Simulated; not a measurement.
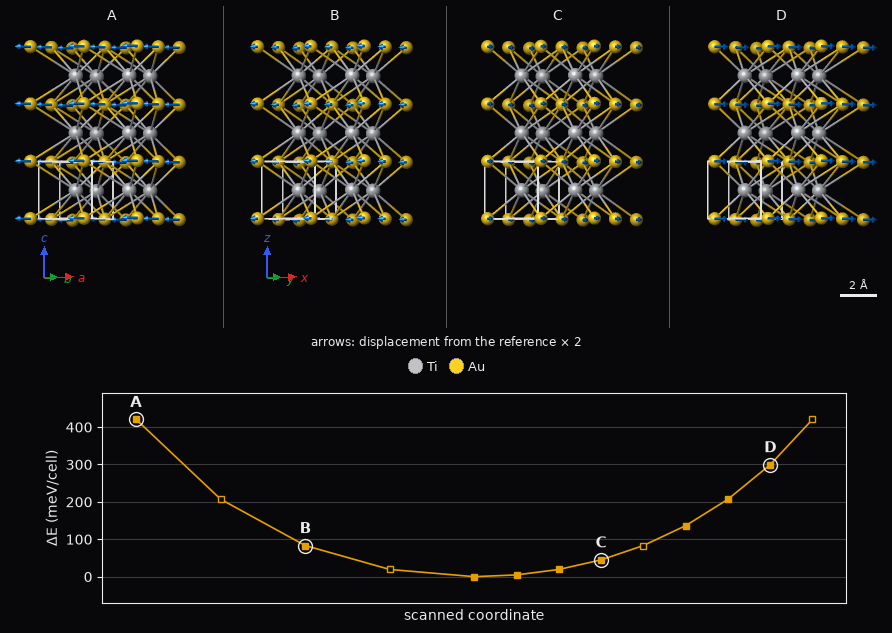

A scan of solid TiAu (Pm-3m) along one coordinate. Hollow markers are points alike by symmetry, not computed again. A ball-and-stick model of the cell of the calculation, repeated 2 × 2 × 3 with one cell outlined, seen from a free direction. Blue arrows: displacements from the reference.

All numbers below come from DFT PBEsol, scalar-relativistic, plane waves, PAW. Settings: plane-wave cutoff 420 eV; k-point mesh 14 × 14 × 14; occupations gaussian; smearing width 0.15 eV; no spin polarisation. Energies (free energies at the smearing named) are counted from the cell as listed in its source, which wasn't relaxed.

What is being scanned?

Answer. The whole Au sublattice is shifted rigidly, along Cartesian [1 1 0], all else fixed. In the frames the displacement is −0.50 Å (A), −0.25 Å (B), 0.1875 Å (C), 0.4375 Å (D). Of the computed points the lowest is at the displacement 0.00 Å, 0 meV/cell. A fit over the points gives a curvature at zero of about 2.5 eV/Å² per cell. The well is symmetric. At the highest point the shortest interatomic distance is 2.43 Å, against 2.82 Å in the reference. The distortion takes the space group from Pm-3m to Amm2.

Timing: 9 of the runs behind this (PBEsol single point; inputs of 2 atoms) took 5.3 to 28 s of wall time each (median 27 s), on one thread of Arm Neoverse V1. Launch command: `dft run input.yaml --threads 1 --pin off --max-ram 2560MiB --backend cpu --events-out ev --progress --plain --runs-dir out`. The hosts were shared, so the times are rough. The program was a development build.
